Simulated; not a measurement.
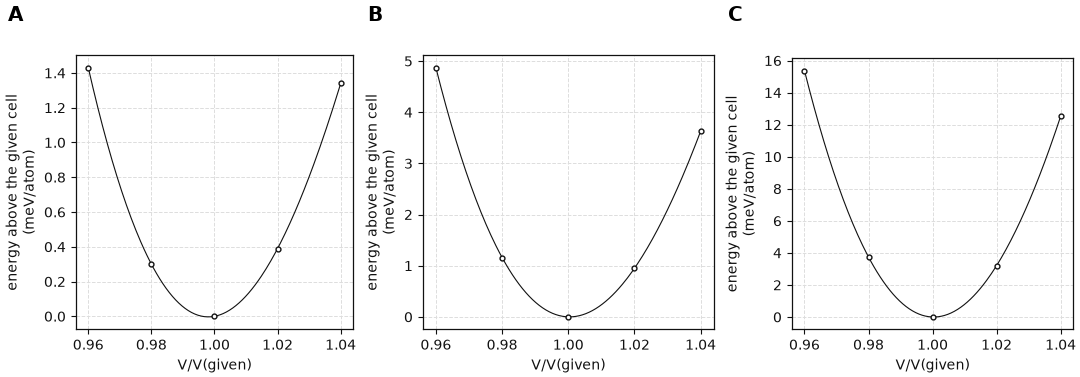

Each panel shows the energy above the given cell against V/V(given) for one of these solids: SiS₂, Ibam (No. 72), 24.6 Å³/atom; TeRh, P6_3/mmc (No. 194), 19.7 Å³/atom; TiTe₂, P-3m1 (No. 164), 27.2 Å³/atom.

Computed with an electronic-structure code: plane-wave density functional theory, PAW datasets, Gaussian smearing 0.05 eV: equation of state, the given zero-pressure cell scaled in volume with shape and atoms relaxed (as far as symmetry leaves them free). Level: r2SCAN with D3(BJ)-ATM, no spin polarisation. The state reached is without moments.

Q: Match the panels to the solids.

A: A is SiS₂ (energy above the given cell from 0.00 meV/atom to 1.43 meV/atom); B is TiTe₂ (energy above the given cell from 0.00 meV/atom to 4.87 meV/atom); C is TeRh (energy above the given cell from 0.00 meV/atom to 15.37 meV/atom).

For TeRh, limits of the calculation: no spin-orbit coupling, which matters for these elements.

For TiTe₂, limits of the calculation: no spin-orbit coupling, which matters for these elements.

Time and hardware: 15 of the runs behind this (inputs of 3 to 6 atoms) took 5.8 to 25 s of wall time each (median 13 s), on 4 threads of Arm Neoverse V1 or Arm Neoverse V2. The hosts were shared with other jobs. The program was a development build.
